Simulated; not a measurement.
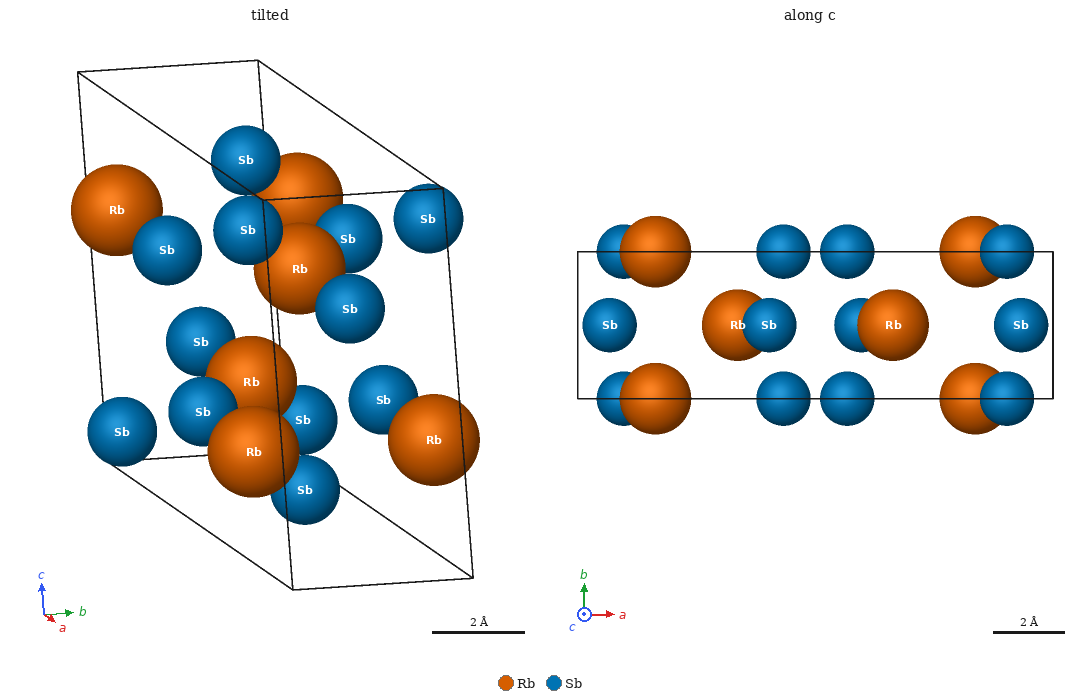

The crystal in a spheres-only representation, seen slightly off an axis and along the c axis. The edges of the conventional unit cell are marked.

RbSb2, space group C2/m (No. 12), a = 13.884 Å, b = 4.146 Å, c = 8.598 Å, α = 90.00°, β = 105.17°, γ = 90.00°. The starting point was a structure listed in the Materials Project. The cell was then strained or its atoms displaced on purpose. A calculation with the program used it as input.

This one geometry was computed with an electronic-structure code (DFT, plane waves, PAW) at three levels of theory: PBE, HSE06 and r2SCAN. It was relaxed with r2SCAN and then strained.

**How does the band gap change with the level of theory?**

PBE: a gap of 0.37 eV, indirect; r2SCAN: a gap of 0.68 eV, indirect; HSE06: a gap of 0.92 eV, indirect.

**Collect the results in a table.**

| level | cutoff (eV) | k-mesh of the run's cell | gap (eV) | pressure (GPa) |
| --- | --- | --- | --- | --- |
| PBE | 420 | 6×6×4 | 0.37 | 1.5 |
| HSE06 | 420 | 4×4×2 | 0.92 | 0.6 |
| r2SCAN | 500 | 6×6×4 | 0.68 | 0.8 |

Gaps are taken on the k-mesh, the band path or extra points of each run.

Wall times with 6 atoms in the input: PBE single point, 11 s; r2SCAN single point, 26 s; HSE06 single point, 3.2 min. They ran on 4 threads of Arm Neoverse V1. The times give a sense of scale, and aren't a controlled comparison. The hosts were shared with other jobs. The program was a development build.
